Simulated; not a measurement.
Input file:

```
crystal:
  lattice:
    - [3.1712074731, 0.0, 0.0]
    - [0.0, 6.3957162664, 0.0]
    - [0.0, 0.0, 3.1711638806]
  atoms:
    - { symbol: In, position: [0.0, 0.0, 0.1241832772] }
    - { symbol: Sb, position: [0.0, 0.5, 0.0934632023] }
basis:
  ecutwfc: 420
kpoints:
  mp_grid: { grid: [14, 8, 14] }
hamiltonian:
  xc: pbe
  pseudopotentials: { kind: paw, paw: { folder: soft_1 } }
scf:
  occupations: { method: gaussian, width: 0.15 }
output:
  forces: true
  stress: true
  eigenvalues: true
  write_density: true
  write_potential: true
  elf: true
  volumetric_format: npy
```

Run with:

```sh
dft run input.yaml --threads 2 --pin off --max-ram 4096MiB --backend cpu --events-out ev --progress --plain --runs-dir out
```

Below, planes, directions and counts refer to the conventional cell (a = 3.17 Å, b = 6.40 Å, c = 3.17 Å, α = 90.00°, β = 90.00°, γ = 90.00°).

Space group Pmm2; a point of a scan over the structure, not its minimum; a structure from a database of computed crystals, not necessarily the ambient phase; changed on purpose from its base cell (shift of Sb2 along [0 0 1], its symmetry partners moved alike: -0.100 A in the relaxed cell; volume per atom at fixed shape 32.1590); computed pressure about −3 GPa in this cell; PAW files of the earlier set (soft_1).

These are results of DFT PBE, scalar-relativistic, plane waves, PAW, not measurements.

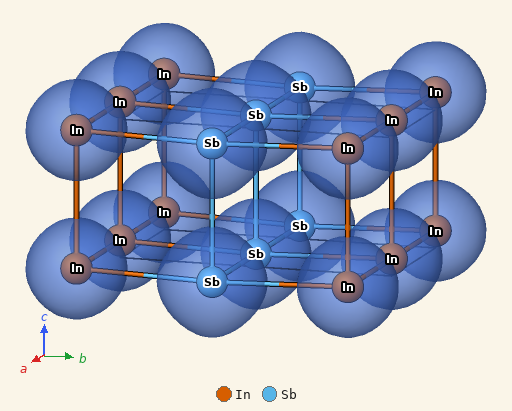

InSb. Isosurface of the valence charge density (pseudo) at 0.3 e/Å³ (blue), seen slightly off an axis. Sticks mark near contacts.

Core electrons are frozen (PAW), and the valence fields are smoothed inside the atomic spheres.

### How is the density connected at this value?

At this value the density breaks into separate islands; it holds about 80 % of the electrons treated as valence (semicore included). It bridges none of the near contacts. It is pinched off along the sampled In–In (3.17 Å), Sb–Sb (3.17 Å) and In–Sb (3.20 Å) contacts. On the grid the lowest density along these lines, outside the cores, is 0.17 e/Å³ (In–In, 3.17 Å), 0.22 e/Å³ (Sb–Sb, 3.17 Å) and 0.19 e/Å³ (In–Sb, 3.20 Å).

### Does the calculation make it a metal, or give it a gap?

It has no gap at the Fermi level in this calculation.

Time and hardware: the PBE single point behind this (2 atoms in its input) took 27 s (wall time) on 2 threads of Arm Neoverse V1, with a peak memory of 0.61 GiB. The host was shared with other jobs. The program was a development build.
